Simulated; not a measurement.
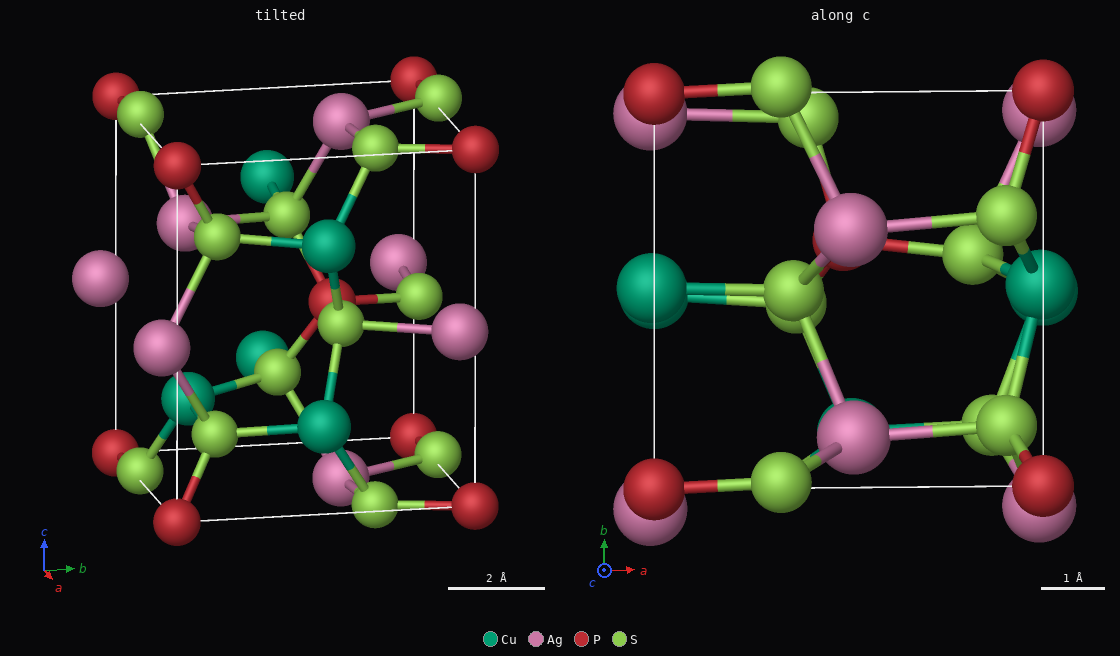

Ball-and-stick drawing of the structure, looking slightly off an axis and along the c axis. One unit cell is framed, with atoms on its boundary repeated.

Cu3Ag3P2S8, a = 6.262 Å, b = 6.368 Å, c = 7.701 Å, α = 89.60°, β = 89.63°, γ = 89.50°. Its origin is a structure listed in the Materials Project. Earlier steps of the study may have refined or changed the cell and positions. A calculation with the program used it as input.

This one geometry was computed with an electronic-structure code (DFT, plane waves, PAW) at five levels of theory: r2SCAN, HSE06, PBE with spin-orbit coupling, PBE and PBE0. It was relaxed beforehand with r2SCAN.

### Which level gives the highest pressure at this volume, and what does that say about its equilibrium volume?

Highest: PBE with spin-orbit coupling (2.0 GPa) and PBE (2.0 GPa), which points to the largest equilibrium volume. Lowest, with the smallest volume: r2SCAN (0.0 GPa). Levels within 0.5 GPa of each other can't be told apart.

### How does the band gap change with the level of theory?

PBE with spin-orbit coupling: a gap of 1.06 eV, indirect; PBE: a gap of 1.07 eV, indirect; r2SCAN: a gap of 1.46 eV, indirect; HSE06: a gap of 2.35 eV, indirect; PBE0: a gap of 3.06 eV, indirect.

### Collect the results in a table.

| level | cutoff (eV) | k-mesh of the run's cell | gap (eV) | pressure (GPa) |
| --- | --- | --- | --- | --- |
| r2SCAN | 500 | 4×4×4 | 1.46 | 0.0 |
| HSE06 | 420 | 2×2×2 | 2.35 | 1.0 |
| PBE with spin-orbit coupling | 420 | 4×4×4 | 1.06 | 2.0 |
| PBE | 420 | 4×4×4 | 1.07 | 2.0 |
| PBE0 | 420 | 2×2×2 | 3.06 | 0.8 |

Gaps are taken on the k-mesh, the band path or extra points of each run.

Timing: 5 timed runs behind this (inputs of 16 atoms) needed 26 s to 1.9 min of wall time each (median 63 s), on one NVIDIA H100 GPU, with 2 threads of AMD EPYC 7R13 (Zen 3). Of these: r2SCAN single point, 26 s; PBE band structure, 35 s; PBE0 single point, 82 s; HSE06 single point, 1.9 min. This isn't a like-for-like benchmark. The hosts were shared, and the program was a development build.
